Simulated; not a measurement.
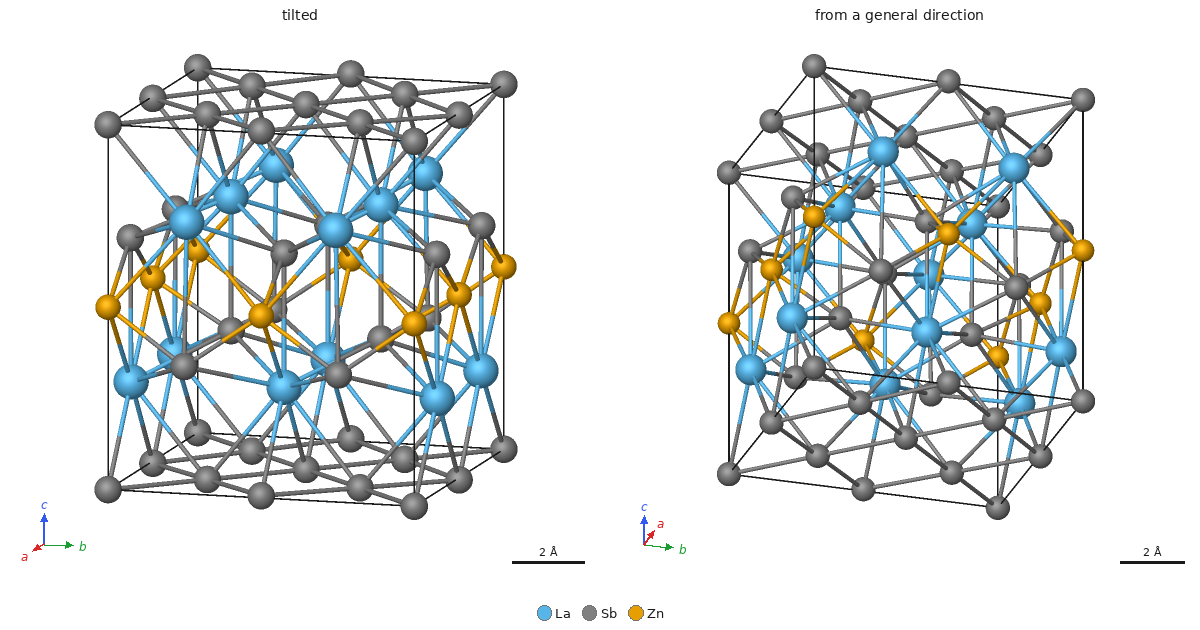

The figure gives a ball-and-stick picture of the atoms, viewed slightly off an axis and from a general direction. The outline marks the supercell. The host is La₂ZnSb₄, in a cell of 28 sites, and the cell is neutral.

> Spot the defect.

A zinc vacancy. Around the empty site lie four Sb at about 2.6 Å.

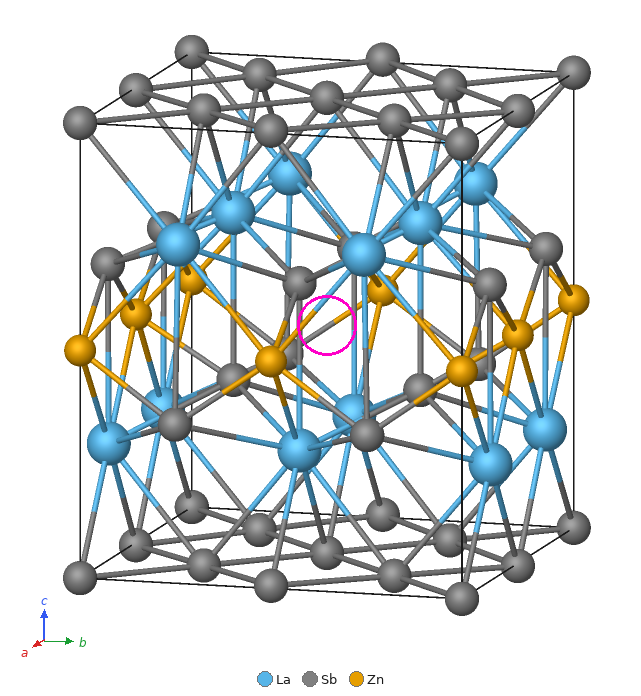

The same cell with a ring at the defect's site.

The atoms were relaxed in the host's cell with DFT PBE, scalar-relativistic, plane waves, PAW.

Timing: the PBE relaxation behind this took 91 s of wall time on 8 threads of Intel Xeon Platinum 8259CL (Skylake/Cascade Lake). Shared machine; development build.
